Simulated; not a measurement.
A series of calculations on CaSi2

### Relaxation

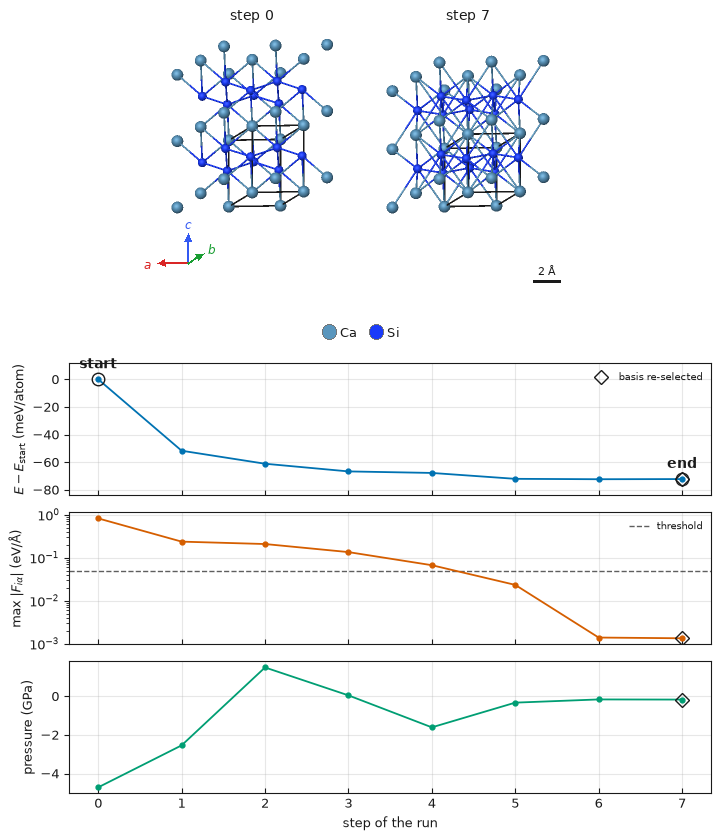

First and last geometry of a relaxation of a crystal of CaSi2 (set up in P-3m1) (coarse preliminary run), with the history of the run. A ball-and-stick model of the cell of the calculation, repeated 2 × 2 × 2 with one cell outlined, seen from a free direction.

These are results of DFT LDA, scalar-relativistic, plane waves, PAW, not measurements. Settings: plane-wave cutoff 420 eV; k-point mesh 6 × 6 × 4; occupations gaussian; smearing width 0.1 eV; no spin polarisation; cell and atoms relaxed; force threshold 0.05 eV/Å; at most 80 steps.

Read the history and describe the run.

Answer. It converged. The largest moves relative to the cell, 0.099 Å, are those of Si atoms. Ca stays in place. The drawn cell changes as follows: a = b 3.850 → 3.885 Å (+0.9 %), c 5.200 → 4.559 Å (−12.3 %); the volume changes by −10.7 %. Among the contacts that change: Ca–Si 3.831 → 3.462 Å, Si–Si 2.454 → 2.354 Å, Ca–Si 3.044 → 2.954 Å. Bond angles that change, for instance: Si–Si–Si 103.3° → 111.2°, Ca–Si–Si 87.6° → 80.5°, Ca–Si–Si 162.0° → 157.1°. The space group stays P-3m1 (No. 164). The energy falls by 72.2 meV per atom in 6 accepted moves (7 points after the start). Largest force component: 0.82 eV/Å at the start, 0.0013 eV/Å at the end. The pressure goes from −4.72 to −0.17 GPa. At 1 point the geometry stayed and the basis and grid were re-selected for the new cell (energy shift of 0.1 meV per atom at most each time).

### Relaxation

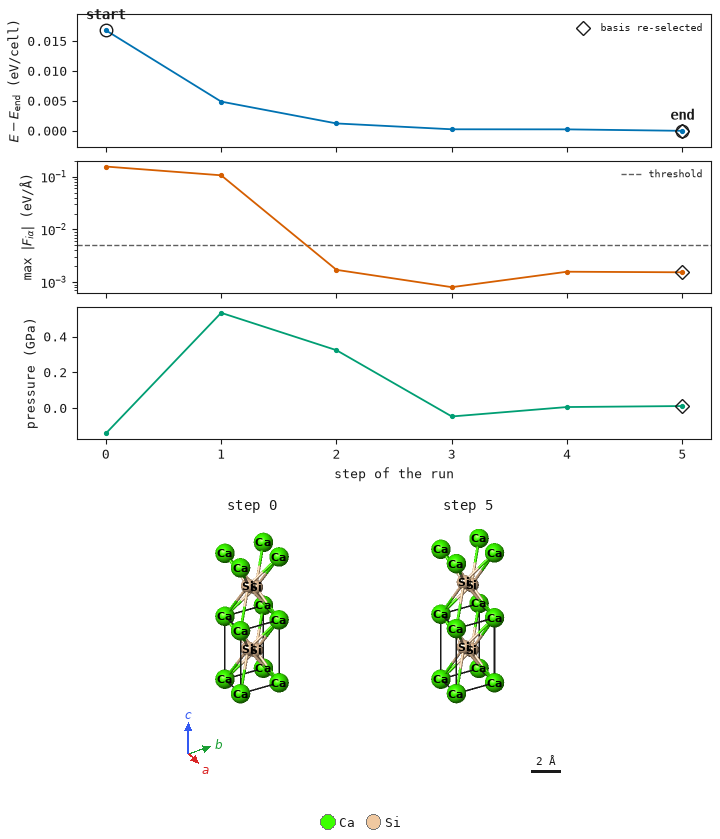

First and last geometry of a relaxation of crystalline CaSi2 (set up in P-3m1), with the history of the run. Style: ball-and-stick. Shown: the cell of the calculation, repeated 1 × 1 × 2 with one cell outlined, slightly off an axis.

Theory: DFT LDA, scalar-relativistic, plane waves, PAW. (plane-wave cutoff 420 eV; k-point mesh 12 × 12 × 10; occupations gaussian; smearing width 0.1 eV; no spin polarisation; cell and atoms relaxed; force threshold 0.005 eV/Å; at most 80 steps)

Read the history and describe the run.

It converged. Over 4 accepted moves (5 points after the start) the energy falls by 16.8 meV per cell of the calculation. Largest force component: 0.16 eV/Å at the start, 0.0015 eV/Å at the end. Pressure: −0.14 GPa at the start and 0.01 GPa at the end. The SCF was repeated once at an unchanged geometry on a basis and grid sized afresh for the cell, which shifted the energy by 0.2 meV per cell of the calculation at most. The largest moves relative to the cell, 0.038 Å, are those of Si atoms. Ca stays in place. The volume changes by +1.2 %, with a = b 3.885 → 3.847 Å (−1.0 %), c 4.559 → 4.705 Å (+3.2 %). Some distances before and after: Ca–Si 3.462 → 3.542 Å, Si–Si 2.354 → 2.365 Å. The space group stays P-3m1 (No. 164).

### Scan

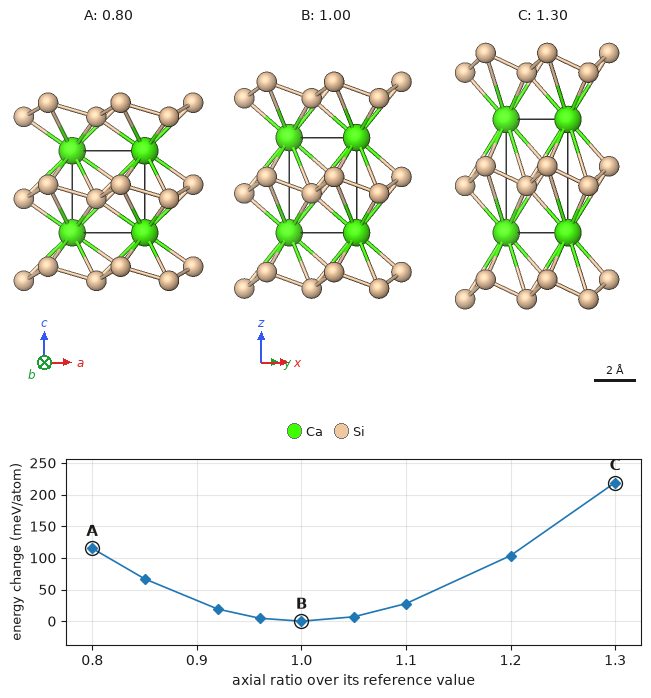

Crystalline CaSi₂ (P-3m1): the ratio of the cell's length along z to its lengths across, counted as 1 for the reference, is changed at fixed volume (a c/a path), with the atoms kept at their fractional coordinates. x, y and z are the Cartesian axes of the input. The lettered frames are marked on the plot. Style: ball-and-stick. Shown: the cell of the calculation, along the b axis.

Method: DFT LDA, scalar-relativistic, plane waves, PAW. (plane-wave cutoff 420 eV; k-point mesh 15 × 15 × 12; occupations gaussian; smearing width 0.15 eV; no spin polarisation). Energies (free energies at the smearing named) are counted from the relaxed crystal.

> What does the scan show?

The lowest computed point lies at the relative ratio 1.00 (0.0 meV/atom). The distortion keeps the space group P-3m1. At the relative ratio 1.30 the cell of the drawing goes a 3.847 → 3.525 Å, b 3.847 → 3.525 Å, c 4.705 → 5.605 Å.

Wall times with 3 atoms in the input, where recorded: LDA single point (9 runs), 6 to 9.6 s each; LDA cell relaxation (2 runs), 6.3 to 22 s each. They ran on one thread (processor not recorded). The times give a sense of scale, and aren't a controlled comparison. The program was a development build.
